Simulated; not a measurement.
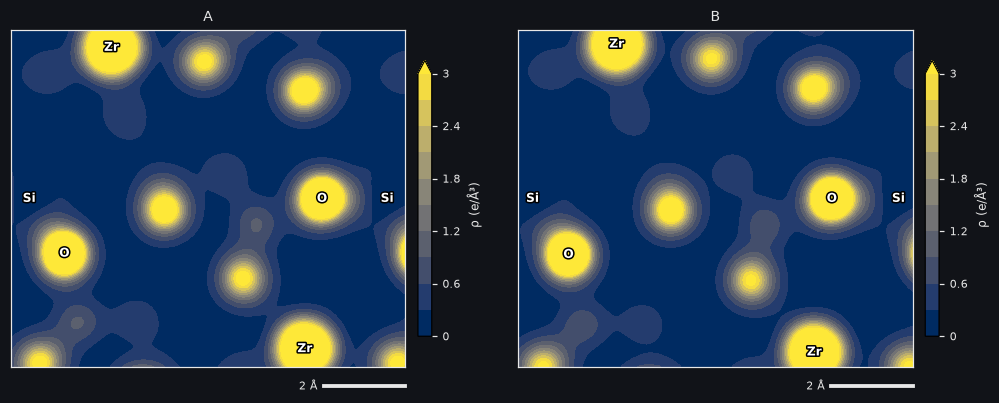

ZrSiO4. The valence pseudo-density of two cells that differ in size, on the (111) plane of each (indices in the axes of the calculation cell), at one length scale and on one colour scale; one has 9.6 and the other 10.3 Å³ an atom.

The calculation used DFT PBEsol, scalar-relativistic, plane waves, PAW.

Core electrons are frozen (PAW), and the valence fields are smoothed inside the atomic spheres.

Which panel shows the smaller cell, and what does the compression change?

Panel A is the smaller cell, by 6 % in volume. From the larger cell to the smaller, the shortest Si–O contact goes from 1.64 to 1.61 Å, and the density at its midpoint from 1.2 to 1.3 e/Å³; the pressure goes from 16 to 38 GPa; the Kohn–Sham gap goes from 4.8 eV to 5.0 eV.

PAW datasets: the set soft_1.

Two timed runs behind this (PBEsol single point; inputs of 12 atoms) took 11 s of wall time each, on 4 threads of Arm Neoverse N1. The hosts were shared with other jobs. The program was a development build.
